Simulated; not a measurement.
System: MgAu (space group Pm-3m).

Computed with an electronic-structure code: plane-wave DFT, no spin polarisation; energies at scaled volumes of the given cell, shape and fractions fixed, counted from the fit's minimum, third-order Birch-Murnaghan fit. All runs: no spin polarisation.

- k mesh: 8×8×8
- occupations: Fermi–Dirac
- smearing width: 0.05 eV
- potentials: built-in PAW

Settings that differ: r2SCAN: density cutoff 2000 eV, wave cutoff 500 eV; LDA: density cutoff 1680 eV, wave cutoff 420 eV.

What does the calculation give for the energy against volume, with one curve for each functional? The cases: r2SCAN; LDA.

The fitted equilibrium volumes, smallest first, are LDA 16.738, r2SCAN 17.566 Å³/atom. The fitted bulk moduli, smallest first, are r2SCAN 90.6, LDA 101.4 GPa.

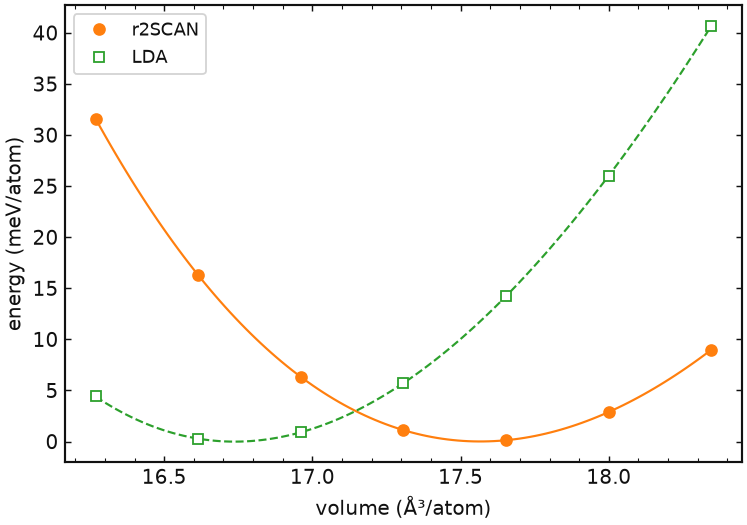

Note: spin-orbit coupling left out, heavy elements.

Time and hardware: 16 timed runs behind this (inputs of 2 atoms) took 0.64 to 11 s of wall time each (median 1.4 s), on 2 threads of Arm Neoverse V2. The hosts were shared with other jobs. The program was a development build.
